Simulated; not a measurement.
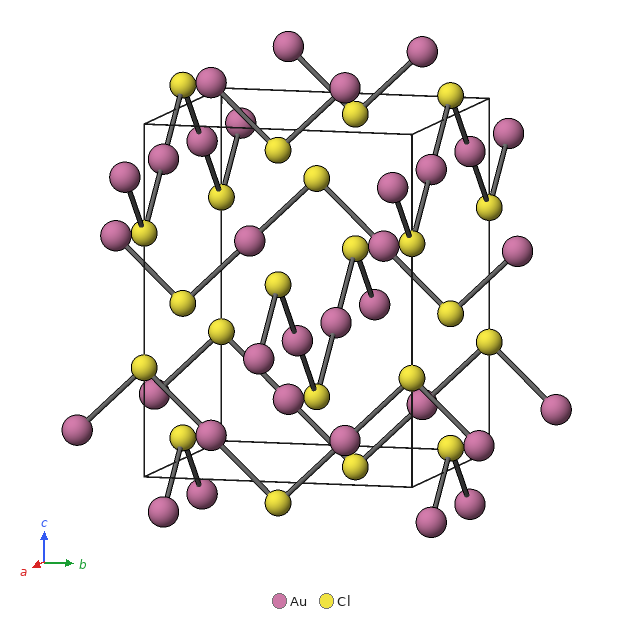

Shown here is a ball-and-stick view of the crystal, taken slightly off an axis. Lines trace the edges of the conventional unit cell. Every bond is drawn to its end, so some atoms lie outside the box.

AuCl, space group I4_1/amd (No. 141), a = 6.724 Å, b = 6.724 Å, c = 8.587 Å, α = 90.00°, β = 90.00°, γ = 90.00°. The cell started as a structure listed in the Materials Project. Earlier steps of the study, as a rule a relaxation of our own, may have changed the cell and positions, so they can lie some per cent off the listed ones. A calculation with the program used it as input.

This one geometry was computed with an electronic-structure code (DFT, plane waves, PAW) at five levels of theory: PBE, PBE0, r2SCAN, PBE with spin-orbit coupling and HSE06.

Q: Which level gives the highest pressure at this volume, and what does that say about its equilibrium volume?

A: Highest: PBE (3.0 GPa) and PBE with spin-orbit coupling (2.6 GPa), which points to the largest equilibrium volume. Lowest, with the smallest volume: r2SCAN (1.2 GPa). Levels within 0.5 GPa of each other can't be told apart.

Q: How does the band gap change with the level of theory?

A: PBE with spin-orbit coupling: a gap of 1.03 eV, direct; PBE: a gap of 1.38 eV, direct; r2SCAN: a gap of 1.78 eV, direct; HSE06: a gap of 2.14 eV, direct; PBE0: a gap of 2.76 eV, direct.

Q: Collect the results in a table.

A:
| level | cutoff (eV) | k-mesh of the run's cell | gap (eV) | pressure (GPa) |
| --- | --- | --- | --- | --- |
| PBE | 420 | 6×6×6 | 1.38 | 3.0 |
| PBE0 | 420 | 4×4×4 | 2.76 | 2.1 |
| r2SCAN | 500 | 6×6×6 | 1.78 | 1.2 |
| PBE with spin-orbit coupling | 420 | 6×6×6 | 1.03 | 2.6 |
| HSE06 | 420 | 4×4×4 | 2.14 | 2.1 |

Gaps are taken on the k-mesh, the band path or extra points of each run.

Run times: 5 timed runs behind this (inputs of 8 atoms) needed 13 s to 3.4 min of wall time each (median 71 s), on 4 threads of Arm Neoverse V1. Of these: PBE band structure, 13 s; r2SCAN single point, 15 s; HSE06 single point, 3.3 min; PBE0 single point, 3.4 min. Launch command: `dft run input.yaml --threads 4 --pin off --max-ram 5529MiB --backend cpu --events-out ev --progress --plain --runs-dir out`. This isn't a like-for-like benchmark. The hosts were shared, and the program was a development build.
